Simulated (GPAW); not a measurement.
# Nb3Au (Pm-3n) in GPAW: convergence with smearing width (eV)

Aim: find how far smearing width (eV) must go before the results for Nb3Au settle, at r2SCAN. This setting moves, with any that are tied to it; all else stays.

Program: GPAW 26.7.0. These are calculated values, not measurements. Logs are shortened: lines on timing, memory, paths and dates and some standing lists are left out, and cuts for length are marked. The log counts tension as positive stress, the text compression.

### Step 1. Starting point

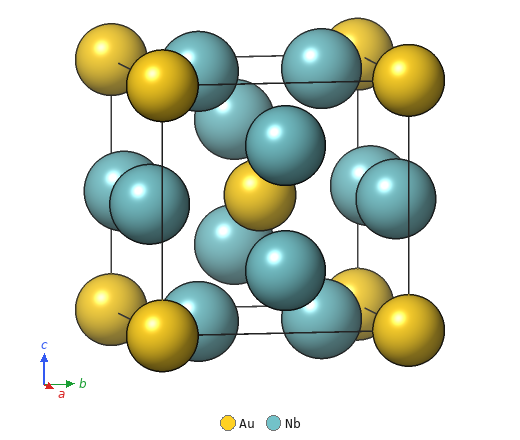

The structure, seen slightly off an axis (gold amber, niobium teal).

### Step 2. With smearing width (eV) 0.5

Input file run.py:

```python
from ase import Atoms
from ase.dft.bandgap import bandgap
from ase.io import write
from ase.units import GPa
from gpaw import GPAW, PW

atoms = Atoms(['Au', 'Au', 'Nb', 'Nb', 'Nb', 'Nb', 'Nb', 'Nb'],
              cell=[[5.215, 0.0, 0.0],
                    [0.0, 5.215, 0.0],
                    [0.0, 0.0, 5.215]],
              scaled_positions=[[0.5, 0.5, 0.5],
                                [0.0, 0.0, 0.0],
                                [0.0, 0.5, 0.25],
                                [0.0, 0.5, 0.75],
                                [0.5, 0.25, 0.0],
                                [0.75, 0.0, 0.5],
                                [0.5, 0.75, 0.0],
                                [0.25, 0.0, 0.5]],
              pbc=True)

calc = GPAW(mode=PW(600),
            xc='MGGA_X_R2SCAN+MGGA_C_R2SCAN',
            kpts={'size': (4, 4, 4), 'gamma': True},
            occupations={'name': 'methfessel-paxton', 'width': 0.5, 'order': 1},
            nbands=87,
            convergence={'density': 1e-05, 'energy': 1e-05},
            maxiter=100,
            txt='gpaw.txt')
atoms.calc = calc
energy = atoms.get_potential_energy()
forces = atoms.get_forces()
stress = atoms.get_stress()
calc.write('gs.gpw')
write('result.traj', atoms)
print(f'Energy: {energy:.6f} eV')
print('Forces (eV/A):')
print(forces.round(4))
print('Stress (GPa):', (stress / GPa).round(3))
print('Fermi level:', round(calc.get_fermi_level(), 4), 'eV')
print(f'Gap: {bandgap(calc)[0]:.4f} eV, direct: {bandgap(calc, direct=True)[0]:.4f} eV')
```

Potentials or basis: GPAW PAW data sets (gpaw-data 1.2.1), pw.

Started as:

```console
OMP_NUM_THREADS=1 python run.py
```

It took 5.2 min on 1 thread of Arm Neoverse V1, shared host; peak memory 0.5 GiB.

Results:

```
Free energy            : -170.2632 eV
Pressure               : 0.3 GPa
Band gap on the k mesh : none (metal or under the smearing width)
```

### Step 3. With smearing width (eV) 0.3

run.py: that of step 2 with these lines changed.

```diff
@@ -23,3 +23,3 @@
             kpts={'size': (4, 4, 4), 'gamma': True},
-            occupations={'name': 'methfessel-paxton', 'width': 0.5, 'order': 1},
+            occupations={'name': 'methfessel-paxton', 'width': 0.3, 'order': 1},
             nbands=87,
```

Potentials or basis: GPAW PAW data sets (gpaw-data 1.2.1), pw.

Started as:

```console
OMP_NUM_THREADS=1 python run.py
```

It took 5.1 min on 1 thread of Arm Neoverse V1, shared host; peak memory 0.5 GiB.

What came out:

```
Free energy            : -170.2328 eV
Pressure               : 0.0 GPa
Band gap on the k mesh : none (metal or under the smearing width)
```

### Step 4. With smearing width (eV) 0.2

run.py: that of step 3 with these lines changed.

```diff
@@ -23,3 +23,3 @@
             kpts={'size': (4, 4, 4), 'gamma': True},
-            occupations={'name': 'methfessel-paxton', 'width': 0.3, 'order': 1},
+            occupations={'name': 'methfessel-paxton', 'width': 0.2, 'order': 1},
             nbands=87,
```

Started as:

```console
OMP_NUM_THREADS=1 python run.py
```

It took 5 min on 1 thread of Arm Neoverse V1, shared host; peak memory 0.5 GiB.

Results (log left out):

- Free energy: -170.2308 eV
- Pressure: -0.1 GPa
- Band gap on the k mesh: none (metal or under the smearing width)

### Step 5. With smearing width (eV) 0.15

run.py: that of step 4 with these lines changed.

```diff
@@ -23,3 +23,3 @@
             kpts={'size': (4, 4, 4), 'gamma': True},
-            occupations={'name': 'methfessel-paxton', 'width': 0.2, 'order': 1},
+            occupations={'name': 'methfessel-paxton', 'width': 0.15, 'order': 1},
             nbands=87,
```

Started as:

```console
OMP_NUM_THREADS=1 python run.py
```

Run time: 5 min. Hardware: 1 thread of Arm Neoverse V1, shared host; peak memory 0.5 GiB.

The run converged. Its results:

| Quantity | Value |
| --- | --- |
| Free energy | -170.2331 eV |
| Pressure | -0.2 GPa |
| Band gap on the k mesh | none (metal or under the smearing width) |

### Step 6. With smearing width (eV) 0.1

run.py: that of step 5 with these lines changed.

```diff
@@ -23,3 +23,3 @@
             kpts={'size': (4, 4, 4), 'gamma': True},
-            occupations={'name': 'methfessel-paxton', 'width': 0.15, 'order': 1},
+            occupations={'name': 'methfessel-paxton', 'width': 0.1, 'order': 1},
             nbands=87,
```

Potentials or basis: GPAW PAW data sets (gpaw-data 1.2.1), pw.

Started as:

```console
OMP_NUM_THREADS=1 python run.py
```

Wall time 5 min (1 thread of Arm Neoverse V1, shared host); peak memory 0.5 GiB.

It converged, with:

* Free energy: -170.2353 eV
* Pressure: -0.2 GPa
* Band gap on the k mesh: none (metal or under the smearing width)

### Step 7. With smearing width (eV) 0.05

run.py: that of step 6 with these lines changed.

```diff
@@ -23,3 +23,3 @@
             kpts={'size': (4, 4, 4), 'gamma': True},
-            occupations={'name': 'methfessel-paxton', 'width': 0.1, 'order': 1},
+            occupations={'name': 'methfessel-paxton', 'width': 0.05, 'order': 1},
             nbands=87,
```

Started as:

```console
OMP_NUM_THREADS=1 python run.py
```

Run time: 5.2 min. Hardware: 1 thread of Arm Neoverse V1, shared host; peak memory 0.5 GiB.

Results (log left out):

- Free energy: -170.2350 eV
- Pressure: -0.2 GPa
- Band gap on the k mesh: none (metal or under the smearing width)

### Step 8. With smearing width (eV) 0.025

run.py: that of step 7 with these lines changed.

```diff
@@ -23,3 +23,3 @@
             kpts={'size': (4, 4, 4), 'gamma': True},
-            occupations={'name': 'methfessel-paxton', 'width': 0.05, 'order': 1},
+            occupations={'name': 'methfessel-paxton', 'width': 0.025, 'order': 1},
             nbands=87,
```

Potentials or basis: GPAW PAW data sets (gpaw-data 1.2.1), pw.

Started as:

```console
OMP_NUM_THREADS=1 python run.py
```

gpaw.txt:

```text
__  _  _
 | _ |_)|_||  |
 |__||  | ||/\| - 26.7.0

Input parameters:
  mode=PW(ecut=600.0),
  convergence={'density': 1e-05, 'energy': 1e-05},
  kpts=MonkhorstPack(size=(4, 4, 4), gamma=True),
  maxiter=100,
  nbands=87,
  occupations=Occupations(name='methfessel-paxton', width=0.025, order=1),
  xc=XC(name='MGGA_X_R2SCAN+MGGA_C_R2SCAN')

Diagonalizing LCAO Hamiltonian
Converting LCAO to pw mode
    .------------.
   /|            |
  / |            |
 *Nb|            |
 |  |            |
 |  |    Au      |
 |NbNb-----Nb----.
 | /      Nb    /
 |/     Nb     /
 Au-----------*

Atoms  # Å, Bohr magnetons
|   | symbol |        x |        y |        z |    initial magnetic moments |
|---|--------|----------|----------|----------|-----------------------------|
| 0 |     Au | 2.607500 | 2.607500 | 2.607500 | ( 0.0000,  0.0000,  0.0000) |
| 1 |     Au | 0.000000 | 0.000000 | 0.000000 | ( 0.0000,  0.0000,  0.0000) |
| 2 |     Nb | 0.000000 | 2.607500 | 1.303750 | ( 0.0000,  0.0000,  0.0000) |
| 3 |     Nb | 0.000000 | 2.607500 | 3.911250 | ( 0.0000,  0.0000,  0.0000) |
| 4 |     Nb | 2.607500 | 1.303750 | 0.000000 | ( 0.0000,  0.0000,  0.0000) |
| 5 |     Nb | 3.911250 | 0.000000 | 2.607500 | ( 0.0000,  0.0000,  0.0000) |
| 6 |     Nb | 2.607500 | 3.911250 | 0.000000 | ( 0.0000,  0.0000,  0.0000) |
| 7 |     Nb | 1.303750 | 0.000000 | 2.607500 | ( 0.0000,  0.0000,  0.0000) |

Unit cell  # Å
| periodic |        x |        y |        z |  lengths |    angles |
|----------|----------|----------|----------|----------|-----------|
|      yes | 5.215000 | 0.000000 | 0.000000 | 5.215000 | 90.000000 |
|      yes | 0.000000 | 5.215000 | 0.000000 | 5.215000 | 90.000000 |
|      yes | 0.000000 | 0.000000 | 5.215000 | 5.215000 | 90.000000 |

Number of symmetries: 24
Symmetry operations  # r_c * U_cc + t_c -> r_c
|    | kind |            matrix            |
|----|------|------------------------------|
|  0 |  E   |  1, 0, 0,  0, 1, 0,  0, 0, 1 |
|  1 |  σ   |  1, 0, 0,  0, 1, 0,  0, 0,-1 |
|  2 |  σ   |  1, 0, 0,  0,-1, 0,  0, 0, 1 |
|  3 |  C2  |  1, 0, 0,  0,-1, 0,  0, 0,-1 |
|  4 |  C3  |  0, 1, 0,  0, 0, 1,  1, 0, 0 |
|  5 |  S6  |  0, 1, 0,  0, 0, 1, -1, 0, 0 |
|  6 |  S6  |  0, 1, 0,  0, 0,-1,  1, 0, 0 |
|  7 |  C3  |  0, 1, 0,  0, 0,-1, -1, 0, 0 |
|  8 |  C3  |  0, 0, 1,  1, 0, 0,  0, 1, 0 |
|  9 |  S6  |  0, 0, 1,  1, 0, 0,  0,-1, 0 |
| 10 |  S6  |  0, 0, 1, -1, 0, 0,  0, 1, 0 |
| 11 |  C3  |  0, 0, 1, -1, 0, 0,  0,-1, 0 |
| 12 |  S6  |  0, 0,-1,  1, 0, 0,  0, 1, 0 |
| 13 |  C3  |  0, 0,-1,  1, 0, 0,  0,-1, 0 |
| 14 |  C3  |  0, 0,-1, -1, 0, 0,  0, 1, 0 |
| 15 |  S6  |  0, 0,-1, -1, 0, 0,  0,-1, 0 |
| 16 |  S6  |  0,-1, 0,  0, 0, 1,  1, 0, 0 |
| 17 |  C3  |  0,-1, 0,  0, 0, 1, -1, 0, 0 |
| 18 |  C3  |  0,-1, 0,  0, 0,-1,  1, 0, 0 |
| 19 |  S6  |  0,-1, 0,  0, 0,-1, -1, 0, 0 |
| 20 |  σ   | -1, 0, 0,  0, 1, 0,  0, 0, 1 |
| 21 |  C2  | -1, 0, 0,  0, 1, 0,  0, 0,-1 |
| 22 |  C2  | -1, 0, 0,  0,-1, 0,  0, 0, 1 |
| 23 |  i   | -1, 0, 0,  0,-1, 0,  0, 0,-1 |

BZ-sampling:
  Number of BZ points: 64
  Number of IBZ points: 11

  Monkhorst-Pack size: [4, 4, 4]
  Monkhorst-Pack shift: [0.125, 0.125, 0.125]

K-points  # in reciprocal-cell coordinates
|     |                                coordinates |     weight |
|-----|--------------------------------------------|------------|
|   0 | (  0.00000000,   0.00000000,   0.00000000) | 0.01562500 |
|   1 | (  0.25000000,   0.00000000,   0.00000000) | 0.09375000 |
|   2 | (  0.25000000,   0.25000000,   0.00000000) | 0.18750000 |
|   3 | (  0.25000000,   0.25000000,   0.25000000) | 0.12500000 |
|   4 | (  0.50000000,   0.00000000,   0.00000000) | 0.04687500 |
|   5 | (  0.50000000,   0.00000000,   0.25000000) | 0.09375000 |
|   6 | (  0.50000000,   0.25000000,   0.00000000) | 0.09375000 |
|   7 | (  0.50000000,   0.25000000,   0.25000000) | 0.18750000 |
|   8 | (  0.50000000,   0.50000000,   0.00000000) | 0.04687500 |
|   9 | (  0.50000000,   0.50000000,   0.25000000) | 0.09375000 |
| ... |                                            |            |
|  10 | (  0.50000000,   0.50000000,   0.50000000) | 0.01562500 |

Plane wave coefficients: 4748
Cutoff: 600.0 eV

Spin-components: 1 (collinear spins)
Bands:           87
Projectors:      48
Spin-degeneracy: 2
Datatype:        complex128

Parallelization:
  kpt:    1
  domain: 1
  band:   1

Density:
  Valence electrons: 100.0
  Components: 1
  Grid points: [30 30 30]
  Charge: 0.0  # |e|

Potential:
  Grid points: [30 30 30]

species:
  Au:
    name:    Gold
    Z:       79.0
    valence: 11
    core:    68
    charge:  0.0  # [|e|]
    compensation charges:
      type: gauss
      rc: 0.42  # [Å]
      lmax: 2
    cutoffs:
      filter: 2.33  # [Å]
      core: 2.81  # [Å]
    projectors
    | kind |    occ | energy [eV] | rcut [Å] |
    |------|--------|-------------|----------|
    |   6s |  1.000 |      -5.728 |    1.323 |
    |   6p |  0.000 |      -0.775 |    1.323 |
    |   5d | 10.000 |      -6.891 |    1.323 |
    |    s |        |      21.484 |    1.323 |
    |    p |        |      26.436 |    1.323 |
    |    d |        |      20.321 |    1.323 |

    Using partial waves for Au as LCAO basis

  Nb:
    name:    Niobium
    Z:       41.0
    valence: 13
    core:    28
    charge:  0.0  # [|e|]
    compensation charges:
      type: gauss
      rc: 0.40  # [Å]
      lmax: 2
    cutoffs:
      filter: 2.35  # [Å]
      core: 1.51  # [Å]
    projectors
    | kind |    occ | energy [eV] | rcut [Å] |
    |------|--------|-------------|----------|
    |   4s |  2.000 |     -58.361 |    1.323 |
    |   5s |  1.000 |      -3.980 |    1.323 |
    |   4p |  6.000 |     -34.526 |    1.323 |
    |   5p |  0.000 |      -1.111 |    1.323 |
    |   4d |  4.000 |      -3.041 |    1.244 |
    |    d |        |      24.171 |    1.244 |

    Using partial waves for Nb as LCAO basis

Reference energy: -1656633.428953  # eV

eigensolver:
  PPCG
  Converge bands: occupied
  niter=2

density mixing:
  MSR1-Mixer
  Pratt-step length: 0.05
  Maximum mixing coefficient: 0.75
  Old densities: 10
  SVD Regularization: 0.005
  Good broyden scale: 1.0
  Trust region scale: 1.0
  Backstep threshold: 4.0
  History deletion threshold: 6.0
  Fourier metric: weight=20.0, sigma=0.015

occupation numbers:
  Methfessel-Paxton:
    width: 0.0250  # eV
    order: 1

poisson solver:
  ecut: 4800.0  # eV

xc functional:
  name: MGGA_X_R2SCAN+MGGA_C_R2SCAN with 2 nearest neighbor stencil

convergence criteria:
- Maximum integral of absolute [dens]ity change: 1e-05 electrons / valence electron
- Maximum [total energy] change in last 3 cyles: 1e-05 eV / valence electron
- Maximum integral of absolute [eigenst]ate change: 4e-08 eV^2 / valence electron
maximum number of iterations: 100

SCF iterations
|iter     | |      energy | eigst |  dens |
|---------|-|-------------|-------|-------|
|iter:   1| | -202.009366 | +0.33 |       |
|iter:   2| | -172.883981 | -1.10 | -0.96 |
|iter:   3| | -171.040435 | -1.53 | -1.03 |
|iter:   4| | -170.221229 | -1.51 | -1.26 |
|iter:   5| | -170.212252 | -2.31 | -1.74 |
|iter:   6| | -170.230747 | -2.86 | -2.09 |
|iter:   7| | -170.234007 | -3.86 | -2.68 |
|iter:   8| | -170.233909 | -4.98 | -3.39 |
|iter:   9| | -170.233872c| -5.68 | -3.68 |
|iter:  10| | -170.233871c| -6.66 | -4.24 |
|iter:  11| | -170.233870c| -7.39 | -4.55 |
|iter:  12| | -170.233870c| -7.72c| -5.08c|

Converged in 12 steps
Energy contributions relative to reference atoms: (reference = -1656633.428953)

Energy contributions:
  Kinetic:         -54.745252
  Coulomb:          20.577297
  Zero:             -0.034663
  External:          0.000000
  Xc:             -136.030688
  Entropy:          -0.000845
  Spinorbit:         0.000000
  ----------------------------
  Free energy:    -170.234151
  Extrapolated:   -170.233870

dipole moment: (-56.574322, -56.574322, -56.574322)  # |e|*Ang

Fermi level: 11.576
Eigenvalues  # (at kpt = [0.000, 0.000, 0.000])
| band index |      eig [eV] | occ [0-2] |
|------------|---------------|-----------|
|          0 |       -45.301 |     2.000 |
|        ... |               |           |
|         41 |         9.089 |     2.000 |
|         42 |         9.089 |     2.000 |
|         43 |         9.181 |     2.000 |
|         44 |         9.181 |     2.000 |
|         45 |         9.796 |     2.000 |
|         46 |        10.184 |     2.000 |
[... 8 lines left out ...]
|         55 |        13.989 |     0.000 |
|         56 |        13.989 |     0.000 |
|        ... |               |           |
|         86 |        25.839 |     0.000 |

No gap
No difference between direct/indirect transitions

Forces  # eV/Ang
|        x |        y |        z |
|----------|----------|----------|
|  0.00000 |  0.00000 |  0.00000 |  # Au   0
| -0.00000 | -0.00000 | -0.00000 |  # Au   1
|  0.00000 |  0.00000 |  0.00020 |  # Nb   2
|  0.00000 |  0.00000 | -0.00020 |  # Nb   3
|  0.00000 |  0.00020 |  0.00000 |  # Nb   4
| -0.00020 |  0.00000 |  0.00000 |  # Nb   5
|  0.00000 | -0.00020 |  0.00000 |  # Nb   6
|  0.00020 |  0.00000 |  0.00000 |  # Nb   7

Stress tensor  # eV/Ang^3
|        x |        y |        z |
|----------|----------|----------|
| 0.001132 | 0.000000 | 0.000000 |
| 0.000000 | 0.001132 | 0.000000 |
| 0.000000 | 0.000000 | 0.001132 |

# Writing to gs.gpw (mode='')
```

Wall time 5 min (1 thread of Arm Neoverse V1, shared host); peak memory 0.5 GiB.

What came out:

* Free energy: -170.2342 eV
* Pressure: -0.2 GPa
* Band gap on the k mesh: none (metal or under the smearing width)

### Step 9. With smearing width (eV) 0.01

run.py: that of step 8 with these lines changed.

```diff
@@ -23,3 +23,3 @@
             kpts={'size': (4, 4, 4), 'gamma': True},
-            occupations={'name': 'methfessel-paxton', 'width': 0.025, 'order': 1},
+            occupations={'name': 'methfessel-paxton', 'width': 0.01, 'order': 1},
             nbands=87,
```

Potentials or basis: GPAW PAW data sets (gpaw-data 1.2.1), pw.

Started as:

```console
OMP_NUM_THREADS=1 python run.py
```

It took 61 s on 1 thread of Arm Neoverse V1, shared host.

The calculation hadn't finished when its time ran out.

### Step 10. Result

```
smearing width (eV)  energy less the tightest run, at zero smearing (meV/atom)  pressure (GPa)  SCF cycles  CPU time (s)  peak memory (GiB)
                0.5                                                       0.97            0.29          12           310                0.5
                0.3                                                       1.04            0.03          12           310                0.5
                0.2                                                       0.13           -0.14          12           300                0.5
               0.15                                                      -0.26           -0.20          12           300                0.5
                0.1                                                      -0.25           -0.20          12           300                0.5
               0.05                                                      -0.09           -0.21          13           310                0.5
              0.025                                                       0.00           -0.18          12           300                0.5
               0.01                                       timed out after 61 s               -           -             -                  -
```

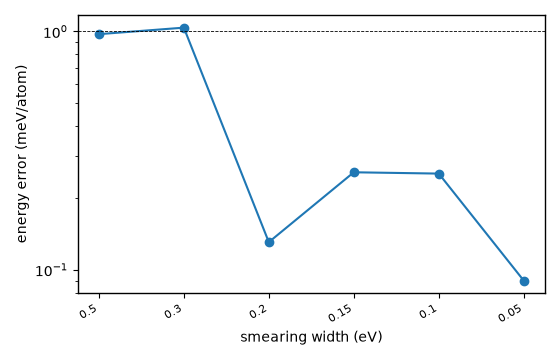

Size of the energy error against the tightest run, which is left out; errors under 0.01 meV/atom are drawn at 0.01, and the dashed line marks 1 meV/atom.

Against the tightest run, the energy stays within 1 meV/atom from 0.2 on; the pressure stays within 0.1 GPa from 0.2 on. Narrower smearing needs a denser k mesh, so at a fixed mesh the narrowest width isn't the most accurate. The tightest run that finished is the yardstick and may itself not be fully converged.

Caveats: this smearing can pin the Fermi level at a band edge; the PAW data sets were made with another functional, which shifts forces and pressure a little.
